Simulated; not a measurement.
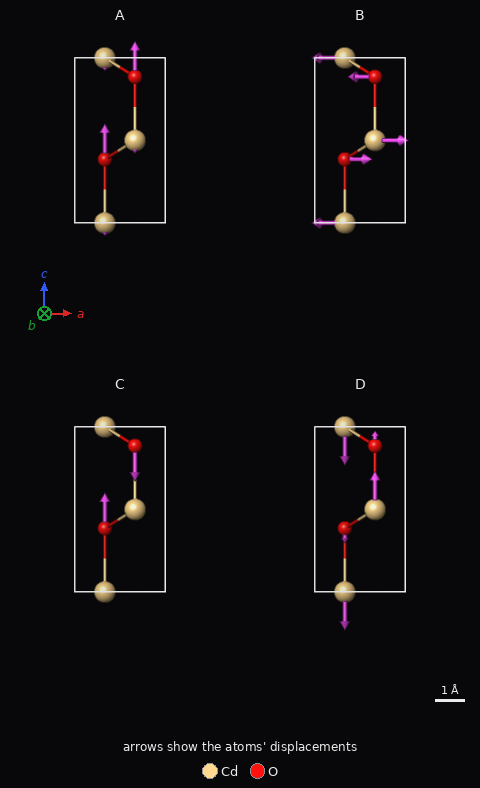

Four optical modes of a crystal of CdO at the zone centre, in no order (one member of each degenerate set). Displacements are drawn as pink arrows; their common scale and sign are arbitrary. The picture is a ball-and-stick view of the cell of the calculation, seen along the b axis.

All numbers below come from an electronic-structure code, DFT PBE, scalar-relativistic, plane waves, PAW. Settings: plane-wave cutoff 420 eV; k-point mesh 12 × 12 × 8; occupations fermi dirac; smearing width 0.15 eV; no spin polarisation.

The frequencies depend somewhat on the k-mesh and the smearing.

**Order them from the lowest to the highest frequency (imaginary ones first).**

B (56 cm⁻¹), D (160 cm⁻¹), A (290 cm⁻¹), C (418 cm⁻¹). B, E₂: All motion is along a; atoms of one kind move against one another, with no net shift of any sublattice; it mainly bends the Cd–O bonds; the kinetic energy is shared as Cd 90 %, O 10 %. D, B₁: All motion is along c; atoms of one kind move against one another, with no net shift of any sublattice; the kinetic energy is shared as Cd 99 %, O 1 %. A, A₁: The O sublattice moves against the Cd sublattice, along c; it stretches short Cd–O bonds (2.24 Å); the kinetic energy is shared as O 88 %, Cd 12 %. C, B₁: The Cd atoms hardly move; all motion is along c; atoms of one kind move against one another, with no net shift of their sublattice; it stretches short Cd–O bonds (2.24 Å); the kinetic energy is shared as O 99 %, Cd 1 %. The crystal is metallic in this run.

Time and hardware: a run of the PBE phonon calculation behind this took 13 min of wall time on one thread of Arm Neoverse V1, with a peak memory of 1.6 GiB. Launch command: `dft run input.yaml --threads 1 --pin off --max-ram 2560MiB --backend cpu --events-out ev --progress --plain --runs-dir out`. The host was shared, and the program was a development build.
